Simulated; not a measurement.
# ZrO2 (Pca2_1): further runs

The runs below take ZrO2 through single point, relaxation of cell and atoms, with PBE.

Everything below comes from runs of the program. Logs are shortened: lines on timing, memory, paths and dates and some standing lists are left out, and cuts for length are marked.

### 1 The structure

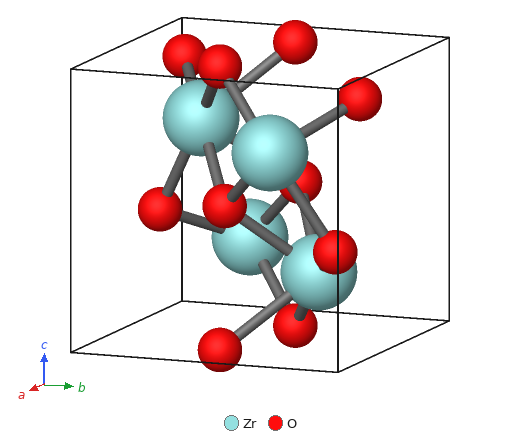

The structure, seen slightly off an axis (zirconium light teal, oxygen red).

Measurements of this composition are mostly on another form, of space group No. 14.

### 2 Single point, PBE

Contents of input.yaml:

```yaml
crystal:
  lattice:
    - [5.26, 0.0, 0.0]
    - [0.0, 5.068, 0.0]
    - [0.0, 0.0, 5.077]
  atoms:
    - { symbol: Zr, position: [0.53, 0.733, 0.25] }
    - { symbol: Zr, position: [0.47, 0.267, 0.75] }
    - { symbol: Zr, position: [0.03, 0.267, 0.25] }
    - { symbol: Zr, position: [0.97, 0.733, 0.75] }
    - { symbol: O, position: [0.729, 0.463, 0.5] }
    - { symbol: O, position: [0.271, 0.537, 0.0] }
    - { symbol: O, position: [0.229, 0.537, 0.5] }
    - { symbol: O, position: [0.771, 0.463, 0.0] }
    - { symbol: O, position: [0.861, 0.932, 0.394] }
    - { symbol: O, position: [0.139, 0.068, 0.894] }
    - { symbol: O, position: [0.361, 0.068, 0.394] }
    - { symbol: O, position: [0.639, 0.932, 0.894] }
hamiltonian:
  xc: pbe
  pseudopotentials: { kind: paw }
kpoints:
  mp_grid: { grid: [9, 9, 9] }
scf:
  occupations: { method: fermi_dirac, width: 0.05 }
output:
  forces: true
  stress: true
  eigenvalues: true
```

Potentials or basis: built-in PAW.

Launch:

```bash
> dft run input.yaml --threads 4 --pin off --max-ram 11264MiB --backend cpu --events-out ev --progress --plain --runs-dir out
```

Log:

```text
Warning: RAYON_NUM_THREADS=4 ignored (pool sized by the plan → 4); use --threads N
Engine: dft, aarch64-unknown-linux-gnu
Pseudopotentials: kind: paw
Pseudopotential: Zr, paw, valence charge 12, recommended cutoff 420 eV (normal), Zr.paw
Pseudopotential: O, paw, valence charge 6, recommended cutoff 420 eV (normal), O.paw
Functional definition: PBE
  parameter kappa = 0.804
  parameter beta = 0.06672455060314922
  exchange = pbe_x(kappa = kappa, mu = beta*pi^2/3)
  correlation = pbe_c(beta = beta)
Crystal: 12 atoms, lattice volume = 135.341 Å³
Basis set: ecut = 420 eV, 2629 PW (Γ), exchange–correlation on 72×72×72 points (8 copies of the dense FFT grid, shifted against one another)
Bands: 60, of which v1, the nominal top of the filled ones, is band 48 counted from 1 (47 counted from 0)
Symmetry: 4 space group operations
Space group: Pca21 (ITA 29), of the structure as read, at distance tolerance 5.1e-5 Å
k-points: 125 of 729 (time reversal used)
Non-local potential: Zr, projectors of the file, l = 0: 3, l = 1: 2, l = 2: 2, l = 3: 2
Non-local potential: O, projectors of the file, l = 0: 2, l = 1: 2, l = 2: 1
PAW form: soft (Blöchl's): semilocal exchange-correlation on the pseudo side does not see the compensation charge
PAW one-centre angular grid: Zr, 590 points (default); XC on 64 Gauss nodes
PAW one-centre angular grid: O, 110 points (default); XC on 64 Gauss nodes
Initial density: superposition of atomic densities (neutral atoms: chi_scale 0, normalization atom), corrected by the library's trained network
Initial wavefunctions: pseudopotential atomic-orbital guess
Functional: x = pbe(κ = 0.804, μ = 0.2195149727645171), c = pbe(β = 0.06672455060314922)
SCF iter   1: F=—  HF=-21295.764167 eV  |F-HF|=—  |Δ(HF+E_count)|=         —  Δρ=4.31e-3  dr2=2.10e-2  ethr=1.77e-3  ⟨swp⟩=5.1  Hψ=28758  notcnv=0  defer=4
preconditioner: auto → Resta (q_TF=auto, 2.577 Å⁻¹)  ε∞=4.2  [insulator: Δε(μ)=3.943 eV  Ē_g=16.701 eV  σ=0.050 eV  W_gap=1.00  n_scr=32 (ndim 8)  ℏωp=29.9 eV  f_vac=0.004  D(μ)=0.00/eV (n_scr^D=0)  ε∞_Penn≈4.2]
SCF iter   2: F=—  HF=-21295.761147 eV  |F-HF|=—  |Δ(HF+E_count)|=   3.02e-3  Δρ=2.24e-3  dr2=2.50e-3  ethr=2.19e-5  ⟨swp⟩=2.0  Hψ=14239  notcnv=0  defer=62
SCF iter   3: F=—  HF=-21295.761383 eV  |F-HF|=—  |Δ(HF+E_count)|=   2.37e-4  Δρ=1.07e-3  dr2=7.91e-4  ethr=2.60e-6  ⟨swp⟩=2.0  Hψ=10104  notcnv=0  defer=1
automatic band count: iteration 3 solves 58 bands in place of 60: the levels show a gap, and the empty bands left out lie too high to hold charge; the band table lists the bands solved (type scf.n_extra_bands for more)
SCF iter   4: F=—  HF=-21295.761636 eV  |F-HF|=—  |Δ(HF+E_count)|=   2.53e-4  Δρ=4.80e-4  dr2=1.60e-4  ethr=8.24e-7  ⟨swp⟩=2.0  Hψ=11306  notcnv=0  defer=1
SCF iter   5: F=—  HF=-21295.761686 eV  |F-HF|=—  |Δ(HF+E_count)|=   4.96e-5  Δρ=1.04e-4  dr2=8.70e-6  ethr=1.67e-7  ⟨swp⟩=2.0  Hψ=9882  notcnv=0  defer=1
SCF iter   6: F=—  HF=-21295.761554 eV  |F-HF|=—  |Δ(HF+E_count)|=   1.32e-4  Δρ=2.13e-5  dr2=4.61e-7  ethr=9.06e-9  ⟨swp⟩=2.4  Hψ=11766  notcnv=0  defer=1
SCF iter   7: F=-21295.761554 eV  HF=-21295.761554 eV  |F-HF|=1.32e-8  |Δ(HF+E_count)|=   6.40e-9  Δρ=3.81e-6  dr2=9.44e-9  ethr=1.04e-10  ⟨swp⟩=9.1  Hψ=29787  notcnv=0
SCF 1 converged in 7 iterations: F = -21295.761554 eV  dr2 = 9.44e-9
SCF converged after 7 iterations
Free energy (F): -21295.761554 eV
Harris-Foulkes:  -21295.761554 eV  (|F-HF|=1.32e-8)
Internal energy: -21295.761554 eV  (E = F + TS)
E sigma→0 (E₀):  -21295.761554 eV
Fermi energy:    13.192538 eV
--- Per-component energies (eV) ---
  E_band       = -295.618423
  E_kinetic    = 2753.578742
  E_local      = -4732.643317  (includes V_loc(G=0)·N_el)
  E_nonlocal   = 685.913294
  E_hartree    = 1564.950032
  E_xc         = -1248.128345
  E_vxc        = -1531.631476  (∫ρ·V_xc dr)
  E_paw        = -13076.177253  (= ΣΔE_a)
  E_vpaw       = -600.755755  (= ΣTr[D̂ρ^β])
  E_aug_tail   = 0.019881  (compensation charges beyond the density's cutoff)
  E_ewald      = -7243.274588
  E_smearing   = -0.000000  (= −TS)
  E_closure    = 0.000000  (closes the sum)
  Σ components = -21295.761554   (vs F -21295.761554, Δ=0.00e0)
--- Forces (eV/Å), atoms counted from 1 ---
  atom   1  Zr     0.00431103     0.18064458     0.15154415
  atom   2  Zr    -0.00431103    -0.18064458     0.15154415
  atom   3  Zr     0.00431103    -0.18064458     0.15154415
  atom   4  Zr    -0.00431103     0.18064458     0.15154415
  atom   5  O      0.07485577    -0.00070064    -0.11858137
  atom   6  O     -0.07485577     0.00070064    -0.11858137
  atom   7  O      0.07485577     0.00070064    -0.11858137
  atom   8  O     -0.07485577    -0.00070064    -0.11858137
  atom   9  O      0.19082698     0.12607790    -0.03294968
  atom  10  O     -0.19082698    -0.12607790    -0.03294968
  atom  11  O      0.19082698    -0.12607790    -0.03294968
  atom  12  O     -0.19082698     0.12607790    -0.03294968
  max |Σ_I F_I| component: 5.24e-5 eV/Å
--- Stress (GPa, compression-positive) ---
        6.696528       0.000000       0.000000
        0.000000       5.376737       0.000000
        0.000000       0.000000       6.462570
  P = ⅓ Tr σ = 6.1786 GPa (61.786 kbar)
--- Band table (eV; the first three rows and the last of 125) ---
  k-point 0: bands = ["-36.3172", "-36.2550", "-36.2538", "-36.2500", "-14.9393", "-14.9305", "-14.9157", "-14.4939", "-14.4193", "-14.3970", "-14.3808", "-14.3605", "-14.3370", "-14.2095", "-14.1926", "-14.1813", "-6.4863", "-5.3830", "-5.2484", "-5.2323", "-4.4482", "-4.4431", "-4.4041", "-4.2124", "6.0474", "6.1643", "6.2772", "6.6287", "6.8168", "6.8640", "8.2872", "8.2955", "8.3936", "8.5092", "8.8116", "8.9275", "9.2596", "9.2632", "9.3881", "9.7431", "9.9090", "10.0639", "10.1767", "10.3534", "10.5008", "10.9906", "11.1509", "11.2907", "15.6849", "15.7233", "15.9244", "16.2309", "16.2615", "16.4693", "16.7172", "16.9998", "17.2028", "17.5901"]
  k-point 1: bands = ["-36.3152", "-36.2550", "-36.2538", "-36.2520", "-14.9219", "-14.9162", "-14.9056", "-14.5108", "-14.4161", "-14.4016", "-14.3965", "-14.3595", "-14.3264", "-14.2146", "-14.2030", "-14.1976", "-6.4305", "-5.3753", "-5.2488", "-5.2188", "-4.4877", "-4.4474", "-4.4065", "-4.2359", "6.1054", "6.2226", "6.2564", "6.6579", "6.8438", "7.0117", "8.1843", "8.3147", "8.3564", "8.4192", "8.7279", "8.9704", "9.1541", "9.2749", "9.3129", "9.8025", "9.9628", "10.1035", "10.1957", "10.3675", "10.3702", "10.9682", "11.1316", "11.2572", "15.6459", "15.6818", "15.9292", "16.1946", "16.3219", "16.5089", "16.7134", "16.8657", "17.2744", "17.6889"]
  k-point 2: bands = ["-36.3093", "-36.2578", "-36.2549", "-36.2539", "-14.8759", "-14.8751", "-14.8719", "-14.5593", "-14.4408", "-14.4074", "-14.3988", "-14.3649", "-14.3116", "-14.2550", "-14.2290", "-14.2114", "-6.2711", "-5.3542", "-5.2510", "-5.1996", "-4.5956", "-4.4453", "-4.4130", "-4.3032", "6.1757", "6.2687", "6.5204", "6.7392", "6.9311", "7.3177", "7.9495", "8.0212", "8.2562", "8.4952", "8.5413", "9.0241", "9.0637", "9.1637", "9.3039", "9.7204", "9.8698", "10.0212", "10.2044", "10.4079", "10.4441", "10.9412", "11.0844", "11.1797", "15.4920", "15.6880", "15.8459", "16.1020", "16.4506", "16.5923", "16.7096", "16.7453", "17.4454", "17.7919"]
  k-point 124: bands = ["-36.2724", "-36.2698", "-36.2674", "-36.2659", "-14.9128", "-14.9030", "-14.8908", "-14.8772", "-14.3248", "-14.3094", "-14.2985", "-14.2904", "-14.2644", "-14.2551", "-14.2457", "-14.2367", "-5.6531", "-5.6081", "-5.5693", "-5.5511", "-4.3998", "-4.3705", "-4.3583", "-4.3219", "7.0390", "7.1474", "7.1675", "7.2556", "7.3269", "7.3558", "7.4132", "7.4834", "8.4501", "8.5213", "8.6394", "8.6878", "9.0982", "9.1536", "9.2560", "9.3789", "9.7371", "9.7996", "9.8204", "9.9277", "10.3247", "10.4576", "10.4861", "10.5961", "15.2535", "15.3966", "15.4086", "15.5495", "16.2766", "16.3621", "16.4281", "16.5345", "17.2244", "17.3973"]
```

It took 23 s on 4 threads of Arm Neoverse V2, shared host; peak memory 0.95 GiB.

Results:

* Free energy: -21295.7616 eV
* Pressure: 6.2 GPa
* Largest force: 0.236 eV/Å
* Band gap on the k mesh: 3.89 eV, indirect (least direct gap 4.03 eV)

Forces on the atoms (eV/Å):
```
Zr   0.004  0.181  0.152
Zr  -0.004 -0.181  0.152
Zr   0.004 -0.181  0.152
Zr  -0.004  0.181  0.152
O    0.075 -0.001 -0.119
O   -0.075  0.001 -0.119
O    0.075  0.001 -0.119
O   -0.075 -0.001 -0.119
O    0.191  0.126 -0.033
O   -0.191 -0.126 -0.033
O    0.191 -0.126 -0.033
O   -0.191  0.126 -0.033
```

Stress tensor (GPa, compression positive):
```
6.70 0.00 0.00
0.00 5.38 0.00
0.00 0.00 6.46
```

Levels at points of the mesh, in eV from the valence-band top:
| k point | band 46 | band 47 | band 48 | band 49 | band 50 | band 51 |
| --- | --- | --- | --- | --- | --- | --- |
| (0.00, 0.00, 0.00) | -0.30 | -0.14 | 0.00 | 4.39 | 4.43 | 4.63 |

Caveat: odd divisions of the mesh miss points on the zone boundary, where band edges often lie, so the gap on the mesh can be too wide; the pressure holds a Pulay correction of +0.7 GPa for the finite cutoff. A k mesh can miss the band edges.

### 3 Relaxation of cell and atoms, PBE, target pressure 30 GPa, at which the enthalpy is minimised

input.yaml: that of step 2 with these lines changed.

```diff
@@ -22,3 +22,3 @@
 kpoints:
-  mp_grid: { grid: [9, 9, 9] }
+  mp_grid: { grid: [4, 4, 4] }
 scf:
@@ -29 +29,5 @@
   eigenvalues: true
+relax:
+  f_tol: 0.01
+  max_steps: 40
+  cell: { stress_tol: 0.05, p_target: 30.0 }
```

Potentials or basis: built-in PAW.

Launch:

```bash
> dft run input.yaml --threads 4 --pin off --max-ram 11264MiB --backend cpu --events-out ev --progress --plain --runs-dir out
```

Run time: 79 s. Hardware: 4 threads of Arm Neoverse V2, shared host; peak memory 0.56 GiB.

It converged, with:

```
Free energy                                            : -21294.1001 eV
Relaxed volume                                         : 10.04 Å³/atom
Relaxed cell                                           : a = 5.169 Å, b = 4.915 Å, c = 4.744 Å, α = 90.00°, β = 90.00°, γ = 90.00°
Space group after relaxing (to 0.05 Å)                 : Pca2_1 (No. 29)
Energy change on relaxing (the enthalpy is what falls) : +138.4 meV/atom
Ionic steps                                            : 15
Pressure after relaxing                                : 30.0 GPa
Band gap on the k mesh                                 : 3.74 eV, direct
```

Step by step:
```csv
step,energy change (eV),largest force (eV/Å),volume (Å³)
1,0.0000,0.2358,135.34
2,2.2445,0.4002,119.61
3,0.9920,0.2742,125.03
4,1.2006,1.2194,123.54
5,1.2158,0.1941,122.94
6,1.4362,0.0651,121.58
7,1.5314,0.0401,121.03
8,1.5283,0.0083,121.05
9,1.5274,0.0014,121.05
10,1.5621,0.0021,121.05
11,1.6469,0.0049,120.58
12,1.6506,0.0058,120.56
13,1.6529,0.0060,120.56
14,1.6607,0.0017,120.52
15,1.6611,0.0017,120.52
```

Final structure:
```xyz
12
Lattice="5.1687 0.0000 0.0000 0.0000 4.9152 0.0000 0.0000 0.0000 4.7439" Properties=species:S:1:pos:R:3 pbc="T T T"
Zr    2.7509    3.5957    1.3274
Zr    2.4177    1.3196    3.6994
Zr    0.1666    1.3196    1.3274
Zr    5.0021    3.5957    3.6994
O     3.8688    2.2013    2.5171
O     1.2999    2.7140    0.1451
O     1.2845    2.7140    2.5171
O     3.8842    2.2013    0.1451
O     4.6593    4.3782    1.5826
O     0.5094    0.5370    3.9545
O     2.0749    0.5370    1.5826
O     3.0938    4.3782    3.9545
```

Levels at points of the mesh, in eV from the valence-band top:
```
              k point  band 45  band 46  band 47  band 48  band 49  band 50  band 51  band 52
   (0.00, 0.00, 0.00)    -0.61    -0.52    -0.45    -0.27     4.60     4.83     4.84     4.98
  (0.00, 0.00, -0.50)    -0.77    -0.77    -0.69    -0.69     4.85     4.85     4.90     4.90
  (0.00, -0.50, 0.00)    -0.67    -0.54    -0.29     0.00     3.74     4.46     4.89     5.05
 (0.00, -0.50, -0.50)    -0.93    -0.93    -0.86    -0.86     4.20     4.20     4.86     4.86
  (-0.50, 0.00, 0.00)    -0.63    -0.63    -0.24    -0.24     4.72     4.72     5.06     5.06
 (-0.50, 0.00, -0.50)    -1.08    -1.08    -1.08    -1.08     5.19     5.19     5.19     5.19
 (-0.50, -0.50, 0.00)    -0.58    -0.58    -0.15    -0.15     4.42     4.42     5.07     5.07
(-0.50, -0.50, -0.50)    -0.93    -0.93    -0.93    -0.93     4.88     4.88     4.88     4.88
```

Caveat: the plane-wave basis is chosen anew once the cell has moved, so the energies of steps on either side of that aren't comparable; the pressure holds a Pulay correction of +0.8 GPa for the finite cutoff.
